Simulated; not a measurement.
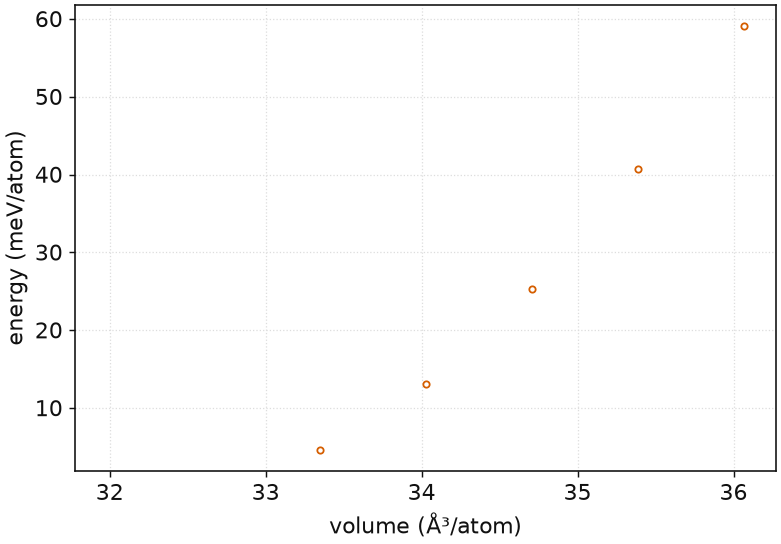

The figure shows the energy against volume for Bi, space group C2/m (No. 12).

Cell as given: a = 4.689 Å, b = 4.689 Å, c = 3.359 Å, α = 106.21°, β = 106.21°, γ = 83.84°; 2 atoms.

How it was computed, with an electronic-structure code: all-electron LAPW DFT, no spin polarisation; energies at scaled volumes of the given cell, shape and fractions fixed, counted from the fit's minimum, third-order Birch-Murnaghan fit. Level: PBEsol.

| setting | value |
| --- | --- |
| k mesh | 6×6×9 |
| occupations | Fermi–Dirac |
| smearing width | 0.05 eV |
| potentials | all electron LAPW, scalar relativistic |
| program settings | basis error eV/atom 0.001 |

The points at volume 31.98 Å³/atom and 32.66 Å³/atom are left out of the plot. What values does the calculation give there?

```
volume (Å³/atom)  energy (meV/atom)
           31.98               0.89
           32.66               0.40
```

Keep in mind: spin-orbit coupling left out, heavy elements; the atomic fractions, and in a volume scan the shape, are frozen while scaling, which makes layered, chain and framework solids too stiff.

Run time: a run of the PBEsol equation of state behind this (2 atoms in its input) took 3.9 min of wall time on one thread of Intel Xeon at 2.7 GHz. The host was shared with other jobs. The program was a development build.
